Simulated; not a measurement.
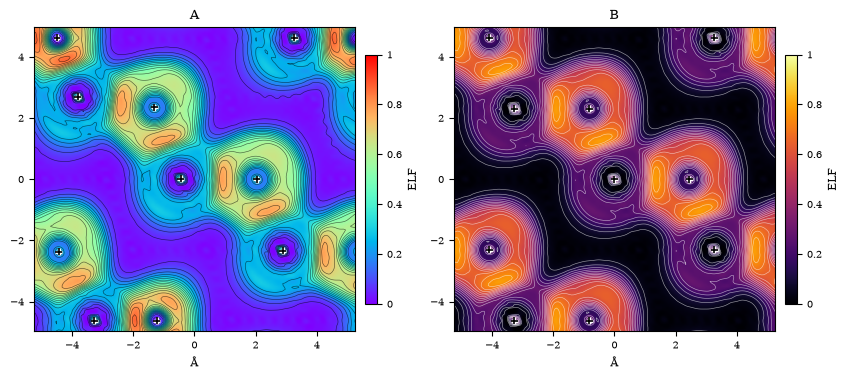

The ELF of 2 systems, each on a plane through atoms (crosses mark nuclei in the plane).

These are results of DFT PBEsol, scalar-relativistic, plane waves, PAW, not measurements.

System 1: GaAs, the (010) plane of the calculation cell. Space group F-43m; a structure from a database of computed crystals, not necessarily the ambient phase.

```
CELL_PARAMETERS angstrom
5.65795 5.65795 -5.65795
-5.65795 -5.65795 -5.65795
-5.65795 5.65795 5.65795
ATOMIC_POSITIONS crystal
Ga 0.25000 0.00000 0.75000
Ga 0.50000 0.75000 0.75000
Ga 0.75000 0.50000 0.75000
Ga 0.75000 0.00000 0.25000
Ga 0.00000 0.00000 0.00000
Ga 0.25000 0.75000 0.00000
Ga 0.50000 0.50000 0.00000
Ga 0.75000 0.25000 0.00000
Ga 0.00000 0.25000 0.75000
Ga 0.50000 0.00000 0.50000
Ga 0.75000 0.75000 0.50000
Ga 0.00000 0.75000 0.25000
Ga 0.25000 0.50000 0.25000
Ga 0.50000 0.25000 0.25000
Ga 0.00000 0.50000 0.50000
Ga 0.25000 0.25000 0.50000
As 0.25000 0.00000 0.00000
As 0.50000 0.75000 0.00000
As 0.75000 0.50000 0.00000
As 0.75000 0.00000 0.50000
As 0.00000 0.00000 0.25000
As 0.25000 0.75000 0.25000
As 0.50000 0.50000 0.25000
As 0.75000 0.25000 0.25000
As 0.00000 0.25000 0.00000
As 0.50000 0.00000 0.75000
As 0.75000 0.75000 0.75000
As 0.00000 0.75000 0.50000
As 0.25000 0.50000 0.50000
As 0.50000 0.25000 0.50000
As 0.00000 0.50000 0.75000
As 0.25000 0.25000 0.75000
```

System 2: Ga16As15C (cell with a defect), the (001) plane of the calculation cell. The program warned that a starting moment wasn't kept; spin-polarised, but the moments vanished.

Q: Match each panel to its system.

A: Panel A is system 2, Ga16As15C: the plane holds Ga, C and As. Ga–C (2.04 Å): the ELF peaks at about 0.85 in the valence shell of C, 0.7 Å from its nucleus, and is about 0.60 at the midpoint. Panel B is system 1, GaAs: the plane holds Ga and As. Ga–As (2.45 Å): the ELF peaks at about 0.80 between the atoms (a covalent bond).

Wall time of the runs with 32 atoms in the input: PBEsol single point, 18 s; PBEsol relaxation, 15 min. They ran on 4 threads of Intel Xeon 6975P-C (Granite Rapids). Launch command: `dft run input.yaml --threads 4 --pin off --max-ram 8192MiB --backend cpu --events-out ev --progress --plain --runs-dir out`. This isn't a like-for-like benchmark. The hosts were shared, and the program was a development build.
